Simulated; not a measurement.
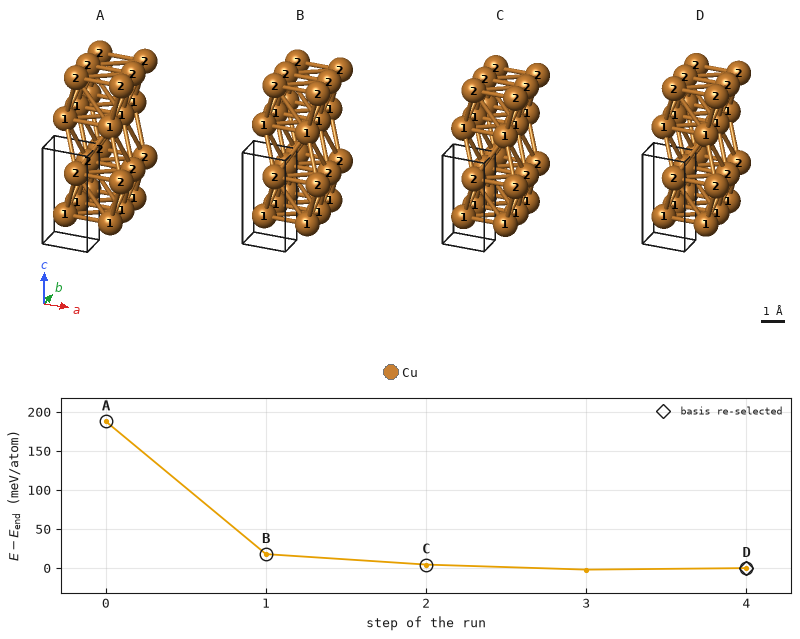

Frames of a relaxation of solid Cu (a generated structure, set up in P6_3/mmc) (coarse preliminary run), marked on the history of the run. Style: ball-and-stick. Shown: the cell of the calculation, repeated 2 × 3 × 2 with one cell outlined, slightly off an axis.

Case: Ag → Cu on all its sites, cell and atoms relaxed.

Level of theory: DFT PBEsol, scalar-relativistic, plane waves, PAW. Set-up: plane-wave cutoff 420 eV; k-point mesh 12 × 12 × 4; occupations gaussian; smearing width 0.1 eV; no spin polarisation; cell and atoms relaxed; force threshold 0.05 eV/Å; at most 60 steps.

Question: What happens along the run?

Answer: Over 3 accepted moves (4 points after the start) the energy falls by 188 meV per atom. All forces vanish by symmetry, so only the cell relaxes. Pressure: −19.83 GPa at the start and −0.32 GPa at the end. At 1 point the geometry stayed and the basis and grid were re-selected for the new cell (energy shift of 1.9 meV per atom at most each time). The atoms keep their places relative to the cell (all moves are under 0.005 Å). The volume changes by −17.8 %, with a = b 2.690 → 2.523 Å (−6.2 %), c 4.402 → 4.112 Å (−6.6 %). Some distances before and after: Cu1–Cu1 2.690 → 2.523 Å. The space group stays P6_3/mmc (No. 194). The run took 9.3 s on 1 thread of Intel(R) Xeon(R) Platinum 8259CL CPU @ 2.50GHz (Skylake/Cascade Lake) (shared host), peak memory 0.38 GiB. Energy changes below include the shifts from bases selected anew. From step 0 to 1: volume −13.0 %, energy −170 meV per atom. From step 1 to 2: volume −8.8 %, energy −13.4 meV per atom. From step 2 to 4: volume +3.6 %, energy −4.5 meV per atom.

```tsv
step	E − E(0), meV/atom	pressure, GPa	volume, Å³/atom	note
0	0.00	-19.83	13.794	
1	-169.94	-8.49	12.002	
2	-183.34	6.04	10.942	
3	-189.80	-0.37	11.336	
4	-187.86	-0.32	11.336	same geometry, new basis
```
